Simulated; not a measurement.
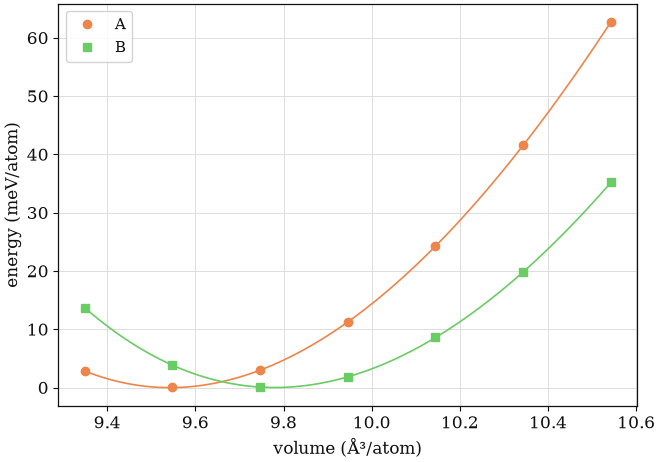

The figure compares two calculations of the energy against volume, each curve from its own zero. The first is for AlN, space group P6_3/mmc (No. 194).

The cell holds 4 atoms.

Computed with an electronic-structure code: all-electron LAPW DFT, no spin polarisation; energies at scaled volumes of the given cell, shape and fractions fixed, counted from the fit's minimum, third-order Birch-Murnaghan fit. Level: PBEsol.

```csv
setting,value
k mesh,9×9×7
occupations,Fermi–Dirac
smearing width,0.05 eV
potentials,"all electron LAPW, scalar relativistic"
program settings,basis error eV/atom 0.002
```

In the second, the level changes from PBEsol to LDA.

> Which of A and B is the second calculation, and what did the change do?

A. The equilibrium volume falls from 9.78 to 9.54 Å³/atom (−2.5 %) and the bulk modulus rises from 214 to 226 GPa (+5.6 %).

For both, limits of the calculation: the atomic fractions, and in a volume scan the shape, are frozen while scaling, which makes layered, chain and framework solids too stiff.

V0 and the bulk modulus come from third-order Birch–Murnaghan fits.

Wall time of the runs with 4 atoms in the input: PBEsol equation of state, 26 s; LDA equation of state, 26 s. They ran on 2 threads of Intel Xeon 6975P-C (Granite Rapids). Each time covers all that its run computed. The hosts were shared with other jobs. The program was a development build.
